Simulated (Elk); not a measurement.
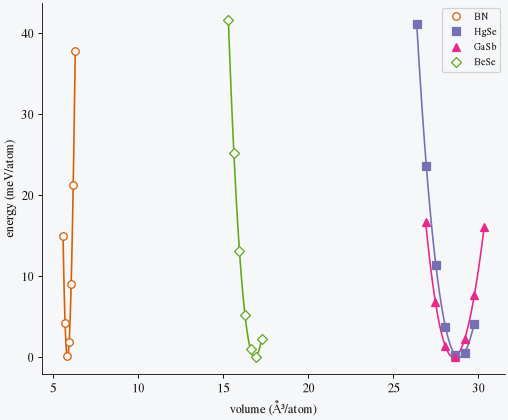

The picture above shows the energy against volume, with one curve for each compound, for BN, BeSe, GaSb and HgSe (all in space group F-43m (No. 216)).

Computed with Elk 11.2.3 (patched build): all-electron LAPW DFT, no spin polarisation; energies at scaled volumes of the given cell, shape and fractions fixed, counted from the fit's minimum, third-order Birch-Murnaghan fit. Level: PBEsol.

```tsv
setting	value
occupations	Fermi–Dirac
smearing width	0.05 eV
potentials	APW+lo converged
```

Settings that differ: BN: k mesh 13×13×13; HgSe: k mesh 8×8×8; GaSb: k mesh 8×8×8; BeSe: k mesh 9×9×9.

Order the curves by fitted equilibrium volume, smallest first.

BN 5.862, BeSe 16.869, GaSb 28.547, HgSe 28.864 Å³/atom.

Note: spin-orbit coupling left out, heavy elements (HgSe).

The computed values:

BN:
```csv
volume (Å³/atom),energy (meV/atom)
5.6017,14.95
5.7209,4.26
5.8401,0.10
5.9593,1.89
6.0785,9.09
6.1977,21.21
6.3168,37.80
```

HgSe:
```csv
volume (Å³/atom),energy (meV/atom)
26.38,41.09
26.94,23.61
27.51,11.34
28.07,3.75
28.63,0.32
29.19,0.58
29.75,4.13
```

GaSb:
```csv
volume (Å³/atom),energy (meV/atom)
26.91,16.64
27.48,6.78
28.05,1.41
28.62,0.04
29.20,2.27
29.77,7.71
30.34,16.10
```

BeSe:
```csv
volume (Å³/atom),energy (meV/atom)
15.31,41.64
15.64,25.16
15.96,13.15
16.29,5.21
16.62,0.97
16.94,0.08
17.27,2.25
```

Wall-clock times with 2 atoms in the input: PBEsol equation of state, 18 min on 2 threads; PBEsol single point (3 runs), 8.5 to 46 min each on 4 threads. They ran on various Arm Neoverse and Intel Xeon processors. Launch command of the longest: `OMP_NUM_THREADS=4 elk`. The times give a sense of scale, and aren't a controlled comparison. The hosts were shared with other jobs, which can slow a run.
